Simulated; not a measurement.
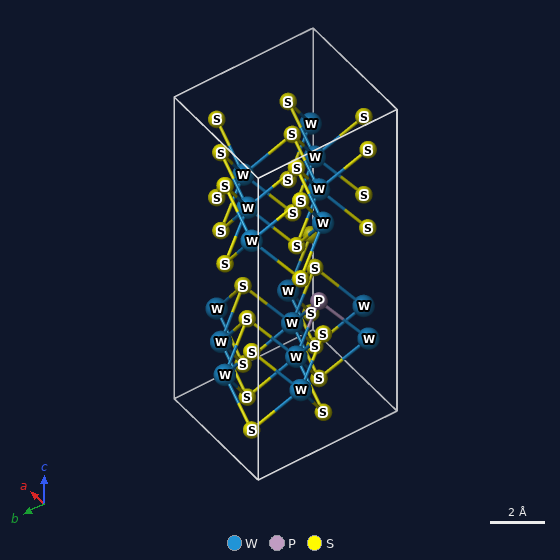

The image is a ball-and-stick drawing of a crystal, viewed from a general direction. Atoms at the boundary of the supercell (the box) are drawn once for each face, edge or corner they touch. The host is WS₂, in a cell of 42 sites, and the cell carries a charge of +1.

Q: Spot the defect.

A: Phosphorus on a sulfur site (a substitutional impurity). It is bonded to three W in a trigonal pyramidal arrangement at about 2.4 Å. Some metal-metal contacts may not be counted.

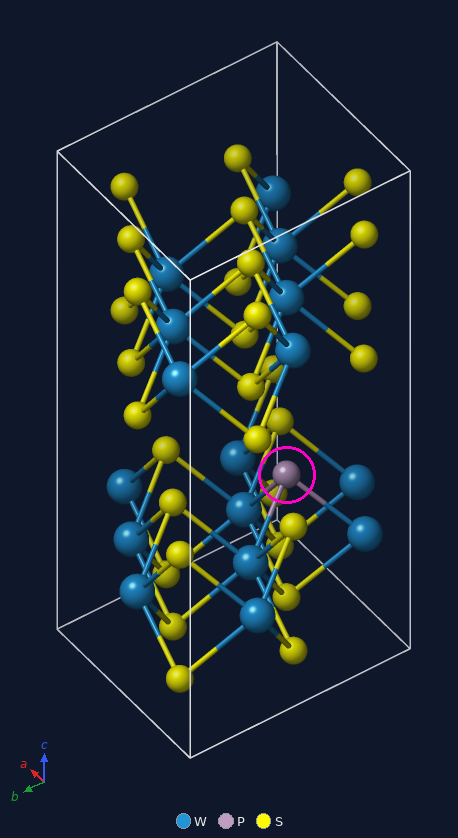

The same cell with a ring at the defect's site.

The atoms were relaxed in the host's cell with the program, DFT PBE+D3(BJ), scalar-relativistic, plane waves, PAW.

Run time: the PBE+D3(BJ) relaxation behind this (42 atoms in its input) took 1.7 min on 4 threads of Arm Neoverse V1, with a peak memory of 3.1 GiB. The machine was shared with other jobs. The program was a development build.
